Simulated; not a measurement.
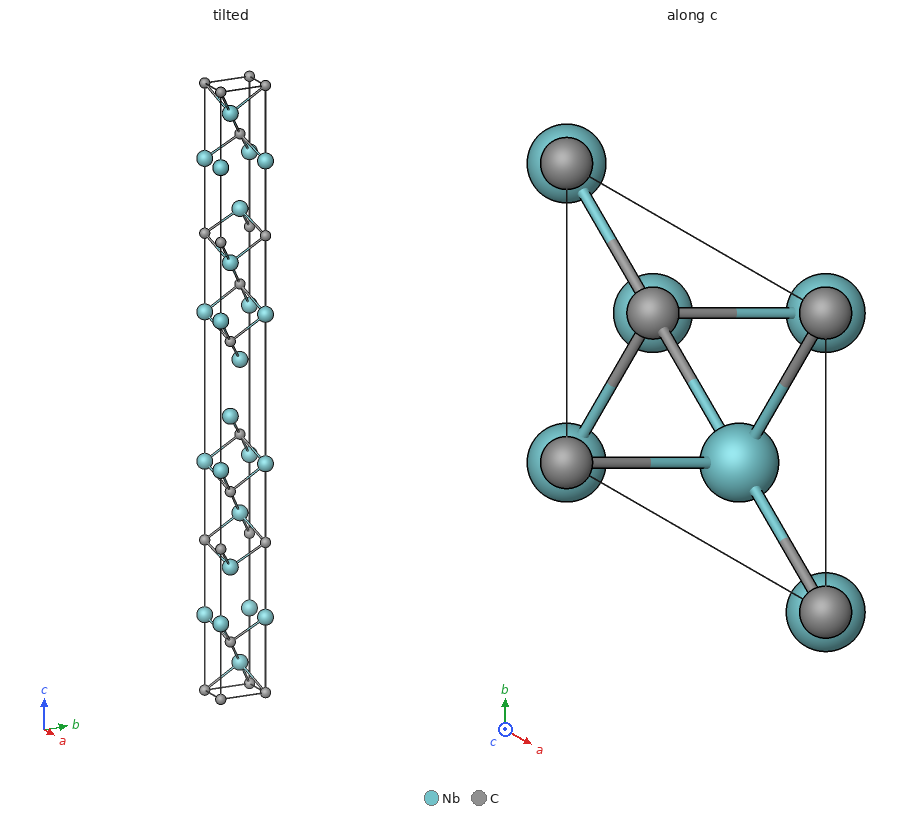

We look at a ball-and-stick model of the crystal slightly off an axis and along the c axis. The parallelepiped is the conventional unit cell.

Nb4C3, space group R-3m (No. 166), a = 3.149 Å, b = 3.149 Å, c = 30.688 Å, α = 90.00°, β = 90.00°, γ = 120.00°. Origin of the cell: a structure listed in the Materials Project. Earlier steps of the study may have refined or changed the cell and positions. It went into a calculation with the program.

This one geometry was computed with an electronic-structure code (DFT, plane waves, PAW) at three levels of theory: r2SCAN, LDA and PBE.

Question: Which level gives the highest pressure at this volume, and what does that say about its equilibrium volume?

Answer: Highest: PBE (0.0 GPa), which points to the largest equilibrium volume. Lowest, with the smallest volume: LDA (-11.1 GPa). Levels within 0.5 GPa of each other can't be told apart.

Question: How does the band gap change with the level of theory?

Answer: All levels give a metal.

Question: Collect the results in a table.

Answer:
| level | cutoff (eV) | k-mesh of the run's cell | gap (eV) | pressure (GPa) |
| --- | --- | --- | --- | --- |
| r2SCAN | 500 | 12×12×12 | metal | -0.7 |
| LDA | 420 | 12×12×12 | metal | -11.1 |
| PBE | 420 | 12×12×12 | metal | 0.0 |

Gaps are taken on the k-mesh, the band path or extra points of each run.

Wall times with 7 atoms in the input: LDA single point, 2.3 min; PBE single point, 3.2 min; r2SCAN single point, 4.4 min. They ran on one thread of AMD EPYC 7R43 (Zen 3). Launch command: `dft run input.yaml --threads 1 --pin off --max-ram 2560MiB --backend cpu --events-out ev --progress --plain --runs-dir out`. The times give a sense of scale, and aren't a controlled comparison. The hosts were shared, so the times are rough. The program was a development build.
